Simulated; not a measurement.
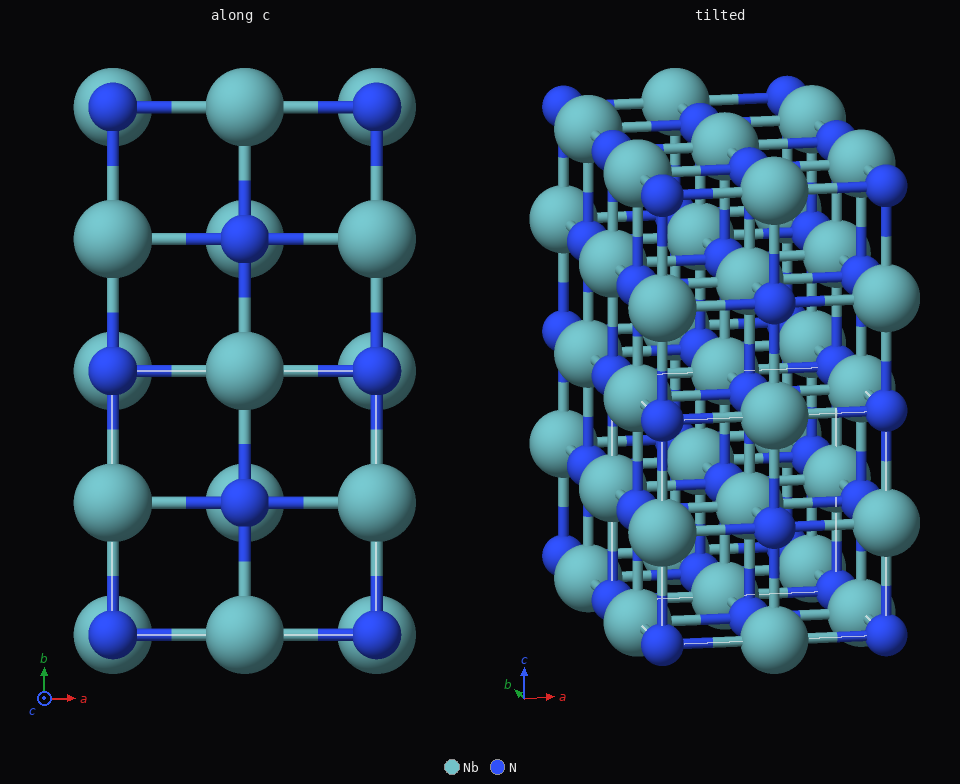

Ball-and-stick drawing of the structure, looking along the c axis and slightly off an axis. The solid box is one conventional unit cell, and 1×2×2 cells are shown.

NbN, space group Fm-3m (No. 225), a = 4.34 Å, b = 4.34 Å, c = 4.34 Å, α = 90.00°, β = 90.00°, γ = 90.00°.

Setup: DFT PBEsol, scalar-relativistic, plane waves, PAW; 420 eV cutoff, k-points about 0.16 Å⁻¹ apart, Gaussian smearing of 0.1 eV, no spin polarisation.

### What does the calculation say: metal or gapped?

No gap: in this calculation bands cross the Fermi level.

### Give the pressure and its sign.

The computed pressure is 10.8 GPa (compressed: it would expand).

The model was built from a structure based on an entry of the Crystallography Open Database. The cell was then strained or its atoms displaced on purpose. It was the input of a calculation with the program.

At this level of theory the cell isn't at rest (compressed, at 11 GPa), so its distances can differ from those at equilibrium, the more so the softer the solid.

The PBEsol single point behind this (2 atoms in its input) took 3.5 s on one thread of Arm Neoverse V1, with a peak memory of 0.33 GiB. Command: `dft run input.yaml --threads 1 --pin off --max-ram 2560MiB --backend cpu --events-out ev --progress --plain --runs-dir out`. The host was shared with other jobs. The program was a development build.
